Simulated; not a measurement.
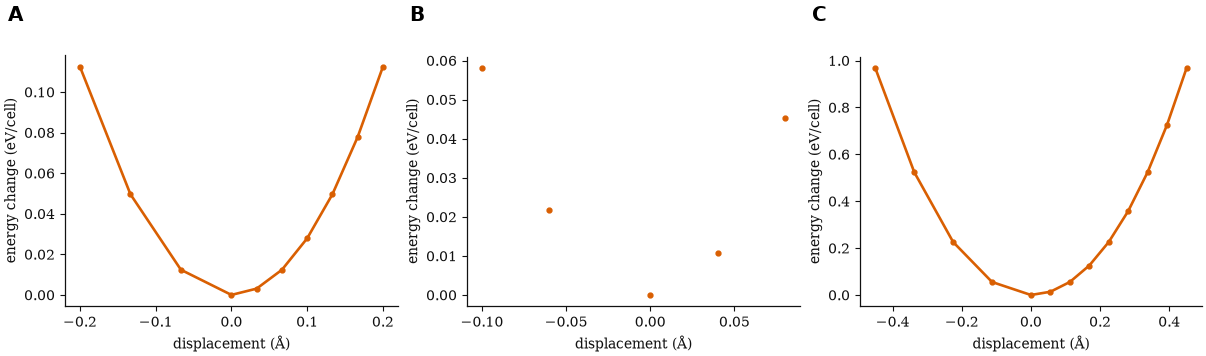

Each panel shows the energy change against displacement for one of these solids: Al, Fm-3m (No. 225), 15.6 Å³/atom, direction [0.0, 1.0, 0.0], moved atom 1; SnO, P4/nmm (No. 129), 16.2 Å³/atom, direction [-0.70711, -0.70711, 0.0], moved atom 3; WSe₂, P6_3/mmc (No. 194), 18.7 Å³/atom, direction [-0.64327, -0.37139, 0.66953], moved atom 3.

How it was computed, with an electronic-structure code: one atom of a crystal moved along a line, all else fixed, by plane-wave density functional theory with PAW datasets, free energies less that of the undisturbed cell, pressure positive in compression; scalar-relativistic. Level: PBEsol with D3(BJ), no spin polarisation.

Match the panels to the solids.

Answer. A is Al (energy change from 0.0000 eV/cell to 0.1125 eV/cell); B is WSe₂ (energy change from 0.0000 eV/cell to 0.0581 eV/cell); C is SnO (energy change from 0.0000 eV/cell to 0.9673 eV/cell).

Time and hardware: 21 of the runs behind this (PBEsol+D3(BJ) single point; inputs of 4 to 8 atoms) needed 6 to 76 s of wall time each (median 26 s), on one thread of Intel Xeon 6975P-C (Granite Rapids) or Intel Xeon Platinum 8488C (Sapphire Rapids). The hosts were shared, and the program was a development build.
